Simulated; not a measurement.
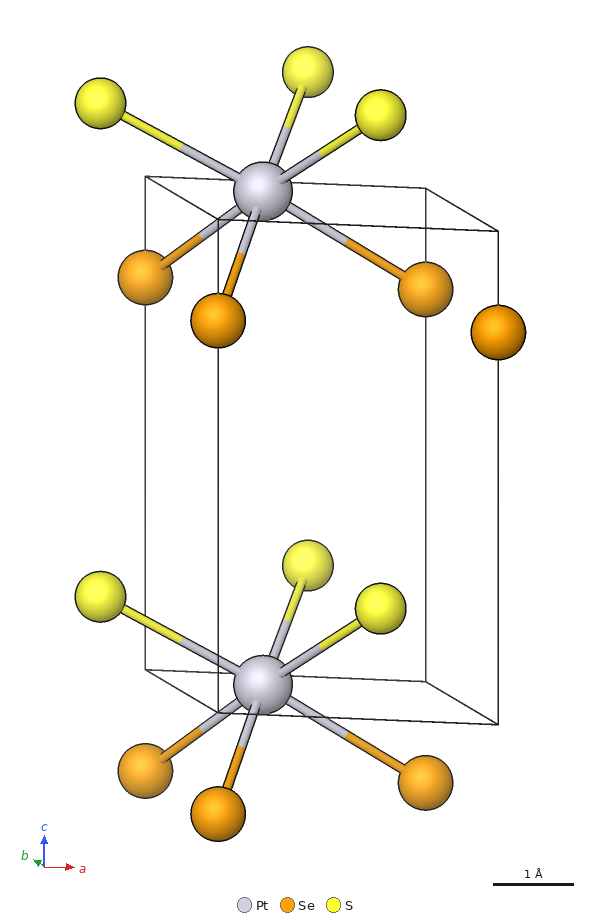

Drawn in the ball-and-stick manner and seen slightly off an axis. The parallelepiped is the conventional unit cell. Some atoms of the next cells are drawn as well.

The lattice constants are a = 3.664 Å, b = 3.664 Å, c = 6.292 Å, α = 90.00°, β = 90.00°, γ = 120.00°.

The composition is PtSeS.

### Determine the space group.

P3m1 (No. 156), with Pt on 1b, Se on 1a and S on 1c.

### What does the coordination shell of Pt look like?

Each Pt has three Se and three S in a distorted octahedral arrangement (about 2.5 Å to Se, 2.4 Å to S).

### Does the bonding give isolated units, chains, sheets or a framework?

The contacts within bonding distance build PtSeS layers parallel to (001).

It goes back to a structure listed in the Materials Project. Earlier steps of the study may have refined or changed the cell and positions. A calculation with the program used it as input.

Time and hardware: the run behind this (3 atoms in its input, 2 SCF iterations) took 9.6 s of wall time on one thread of Intel Xeon 6975P-C (Granite Rapids), with a peak memory of 0.53 GiB. The host was shared with other jobs. The program was a development build.
